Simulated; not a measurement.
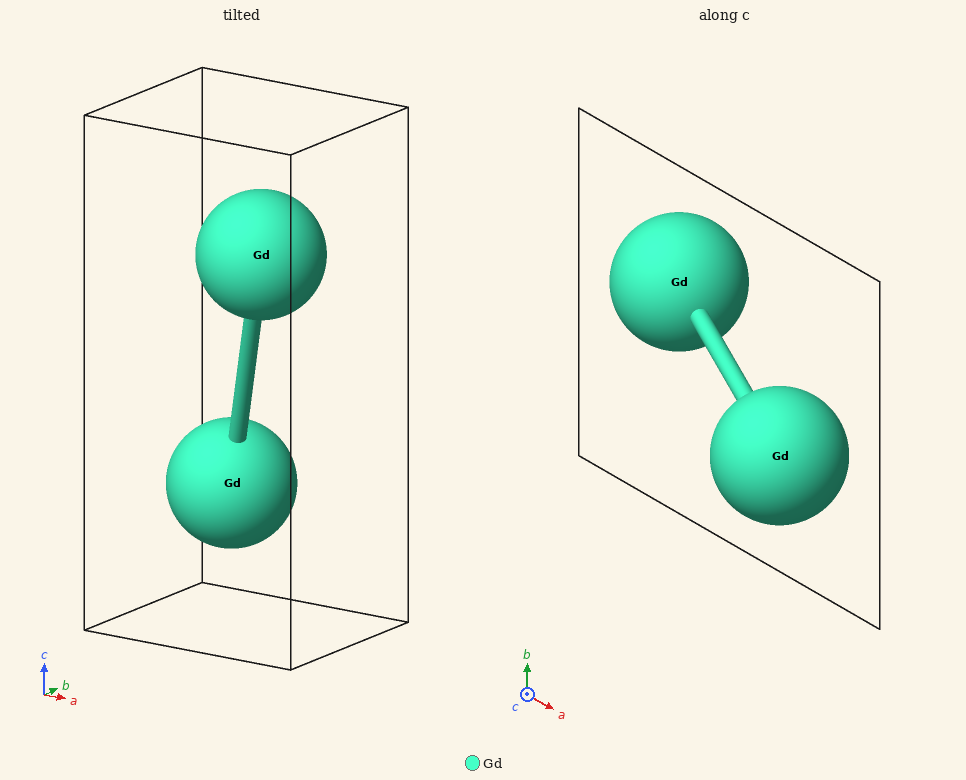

The image is a ball-and-stick drawing of a crystal, viewed slightly off an axis and along the c axis. Atoms at the boundary of the conventional unit cell (the box) are drawn once for each face, edge or corner they touch.

Cell constants: a = 3.636 Å, b = 3.636 Å, c = 5.783 Å, α = 90.00°, β = 90.00°, γ = 120.00°.

### How many atoms make up the cell?

2 (gadolinium), counting shared atoms by their share.

### Space group?

P6_3/mmc (No. 194), with Gd on 2c.

### Give the prototype.

Hexagonal close-packed (Mg type).

### Describe the bonded network.

The bonds build a three-dimensional framework.

The starting point was a measured structure from the Crystallography Open Database. Earlier steps of the study, as a rule a relaxation of our own, may have changed the cell and positions, so they can lie some per cent off the listed ones. A calculation with the program used it as input.

Timing: the run behind this (2 atoms in its input) took 73 s (wall time) on one thread of Arm Neoverse V2, with a peak memory of 0.67 GiB. The host was shared, and the program was a development build.
